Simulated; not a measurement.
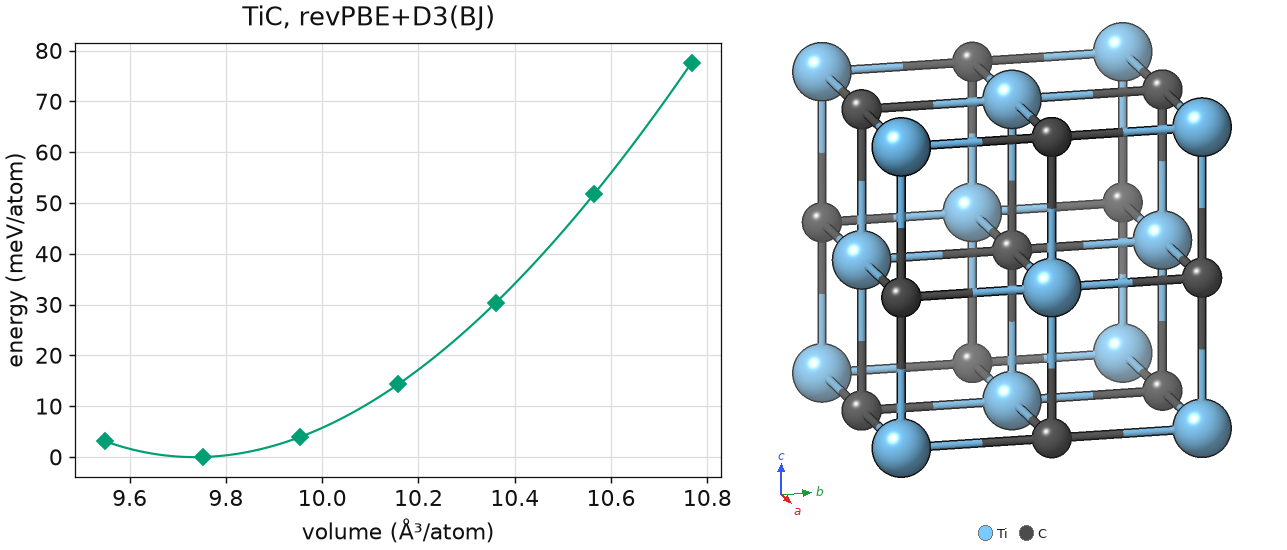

Figure. Energy against volume for TiC, space group Fm-3m (No. 225). The conventional cell is drawn beside the plot.

A third-order Birch–Murnaghan fit gives V0 = 9.74 Å³/atom, B0 = 270 GPa and B′ = 4.1. The energy is 3.15 meV/atom at volume 9.55 Å³/atom and 77.64 meV/atom at 10.77 Å³/atom; the lowest computed point is at volume 9.75 Å³/atom (0.02 meV/atom), in a single well.

Calculation: plane-wave DFT, no spin polarisation; energies at scaled volumes of the given cell, shape and fractions fixed, counted from the fit's minimum, third-order Birch-Murnaghan fit. Level: revPBE with D3(BJ).

k mesh 11×11×11; occupations Fermi–Dirac; smearing width 0.05 eV; potentials built-in PAW; wave cutoff 420 eV; density cutoff 1680 eV.

Structure:
```yaml
crystal:
  lattice:
    - [0.00000, 2.16572, 2.16572]
    - [2.16572, 0.00000, 2.16572]
    - [2.16572, 2.16572, 0.00000]
  atoms:
    - { symbol: Ti, position: [0.00000, 0.00000, 0.00000] }
    - { symbol: C, position: [0.50000, 0.50000, 0.50000] }
```

Caveats: the functional was run on potentials made for another functional.

Run time: the revPBE+D3(BJ) equation of state behind this (2 atoms in its input) took 5.1 s (wall time) on 2 threads of Arm Neoverse V1. The host was shared, and the program was a development build.
